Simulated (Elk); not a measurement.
# A series of single points on W

System: W (Fm-3m, 1 atom in the cell).
Method: Kohn-Sham DFT of a periodic cell, LDA, APW+lo converged, no spin polarisation (Elk 11.2.3 (patched build)).

The 7 runs differ only in the geometry, by an even scaling of the cell at fixed fractional positions. The structure derives from an entry of the Crystallography Open Database.

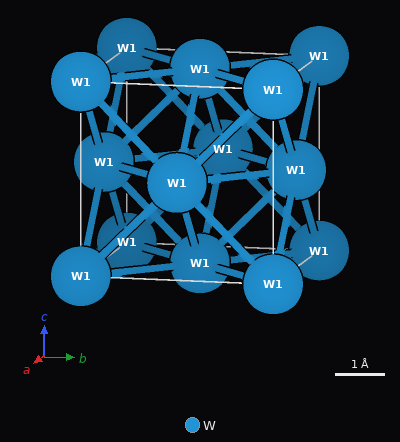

Figure 1. The structure of run 4 (ball-and-stick view of the cell 4 times as large as that of the calculation, set on its symmetry axes, seen slightly off an axis; atoms are numbered from 1 in the order of the input). An atom can appear more than once, as a periodic image.

**Input of run 4**
```
tasks
  0

xctype
  3

rgkmax
  10.0

gmaxvr
  20.0

lmaxapw
  10

lmaxo
  8

nrmtscf
  1.5

nxlo
  2

lorbcnd
  .true.

nempty
  8

epspot
  1e-06

epsengy
  1e-05

maxscl
  120

stype
  3

swidth
  0.001837466

tforce
  .true.

sppath
  './'

avec
  0.00000000000 3.83614403299 3.83614403299
  3.83614403299 0.00000000000 3.83614403299
  3.83614403299 3.83614403299 0.00000000000

atoms
  1
  'W.in'
  1
  0.0000000000 0.0000000000 0.0000000000   0.000 0.000 0.000

ngridk
  11 11 11
```

Command:
```bash
OMP_NUM_THREADS=2 elk
```

Run 6 differs from it as follows:
```diff
-  0.00000000000 3.83614403299 3.83614403299
-  3.83614403299 0.00000000000 3.83614403299
-  3.83614403299 3.83614403299 0.00000000000
+  0.00000000000 3.88662540152 3.88662540152
+  3.88662540152 0.00000000000 3.88662540152
+  3.88662540152 3.88662540152 0.00000000000
```

**Results, with one run withheld**

```tsv
run	volume per atom (Å³)	free energy per atom, from the lowest run given (meV)
1	15.727	0.00
2	16.062	7.19
3	16.396	27.05
4	16.731	58.37
5	17.065	100.05
6	17.400	?
7	17.735	209.69
```

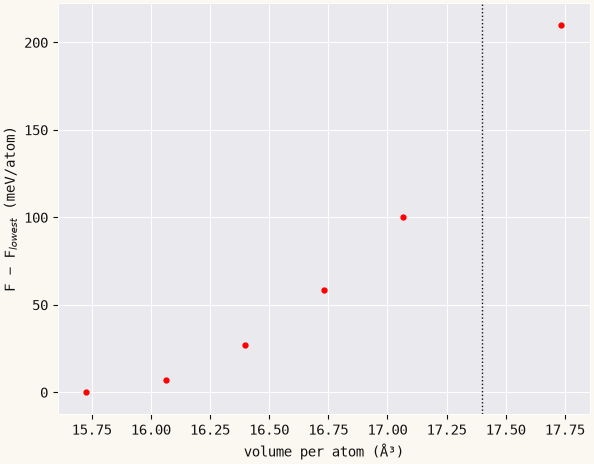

Figure 2. Free energy per atom of the runs given; the dotted line marks run 6.

What should run 6 give?

A cubic polynomial in V^(−2/3) (the Birch–Murnaghan form), fitted to the 6 runs given, misses them by at most 0.09 meV per atom. With x = V^(−2/3) − 0.15369 Å⁻², it reads F = 44.607 − 15737 x + 1.3797e+06 x² + 1.5454e+06 x³ (meV per atom). At run 6 it gives 150.76 meV per atom, and the run itself gives 150.78. The fit has no minimum inside this range.

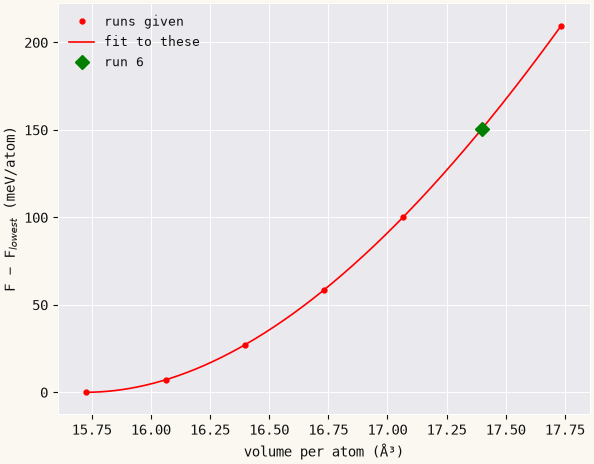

Figure 3. The fit and the withheld run.

**End of the output (run 6)**
```
[...]
 electron-nuclear            :     -37218.836096035
 Hartree                     :      4794.5858603214
 Madelung                    :     -20207.536360832
 xc potential                :     -419.23955475857
 exchange                    :     -308.17498491633
 correlation                 :     -7.6644493397771
 electron entropic           :    -0.33828378761089E-03
 total energy                :     -16156.705338275



Charges :
 core                        :    46.00000000
 valence                     :    28.00000000
 interstitial                :    1.940327999
 muffin-tins (core leakage)
  species : 1 (W)
   atom 1                    :    72.05967200     ( -0.3550075078E-06)
 total in muffin-tins        :    72.05967200
 total calculated charge     :    74.00015434
 total charge                :    74.00000000
 error                       :   0.1543352170E-03

┌──────────────────────────────┐
│ Self-consistent loop stopped │
└──────────────────────────────┘

Wrote STATE.OUT

Forces :
 species :    1 (W)
  atom :    1
   Hellmann-Feynman          :     0.00000000   -0.00000000   -0.00000000
   IBS                       :    -0.00000000    0.00000000    0.00000000
   total force               :     0.00000000    0.00000000    0.00000000
   total magnitude           :     0.00000000
```

Notes: Spin–orbit coupling is left out, which matters for W.

Time and hardware: 7 timed runs behind this (LDA equation of state) needed 31 to 32 s of wall time each (median 32 s), on 2 threads of Arm Neoverse N1. The hosts were shared with other jobs.
